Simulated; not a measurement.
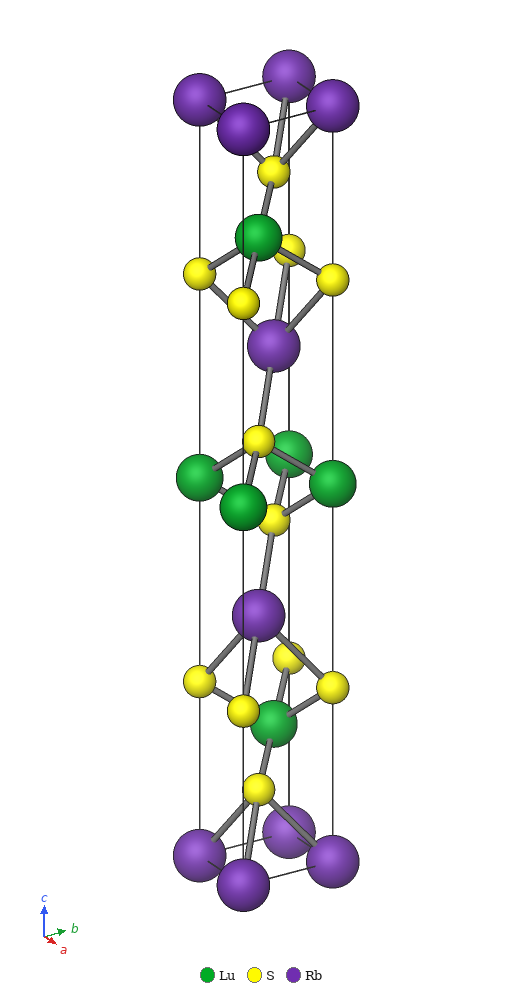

We look at a ball-and-stick model of the crystal slightly off an axis. The wireframe shows the conventional unit cell. Cell: a = 4.01 Å, b = 4.01 Å, c = 22.97 Å, α = 90.00°, β = 90.00°, γ = 120.00°.

Provenance: a measured structure from the Crystallography Open Database, scaled to 101.7 % of the listed volume; not relaxed. It was the input of a calculation with the program.

**Notes on the structure:**

Its composition is RbLuS2. The atoms follow space group R-3m (No. 166); the Bravais lattice is rhombohedral (trigonal R). The cell comprises 3 formula units: 3 Rb, 3 Lu, 6 S. The Lu atoms are each bonded to six S in an octahedral arrangement at about 2.7 Å. S is linked to three Lu and three Rb in a distorted octahedral arrangement (about 2.7 Å to Lu, 3.3 Å to Rb). Each Rb has six S at about 3.3 Å. With all bonds counted the structure is a three-dimensional framework. Leaving out the bonds to Rb, what remains is LuS2 layers parallel to (001).

The numbers come from DFT, PAW plane waves, PBE, using a 420 eV plane-wave basis, k-points about 0.26 Å⁻¹ apart, cold smearing of 0.011 eV, no spin polarisation.

**What is the band gap, if any?**

A semiconductor at this level, with a gap of 2.39 eV on the k-mesh.

**What are the atomic charges by Bader's partition?**

Rb +0.78 e; Lu +1.94 e; S -1.36 e.

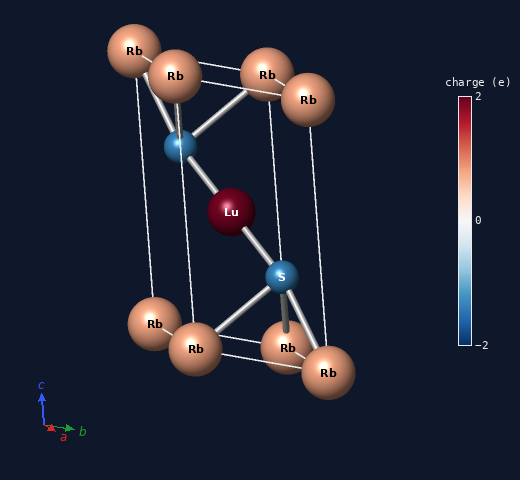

The atoms coloured by those charges. The run's cell of 4 atoms is drawn, so axes and origin can differ from the first picture.

**Are forces and stress small enough to call this relaxed?**

No. The largest force is 0.15 eV/Å, on S. The pressure is -0.5 GPa, so the cell would contract.

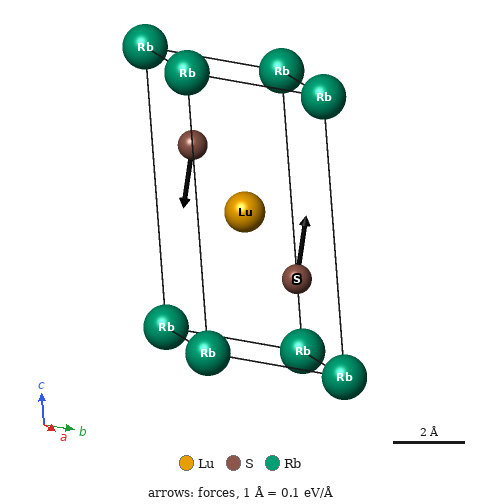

The forces as arrows. The run's cell of 4 atoms is drawn, so axes and origin can differ from the first picture.

Timing: the run behind this (4 atoms in its input) took 34 s on one thread (processor not recorded). The program was a development build.
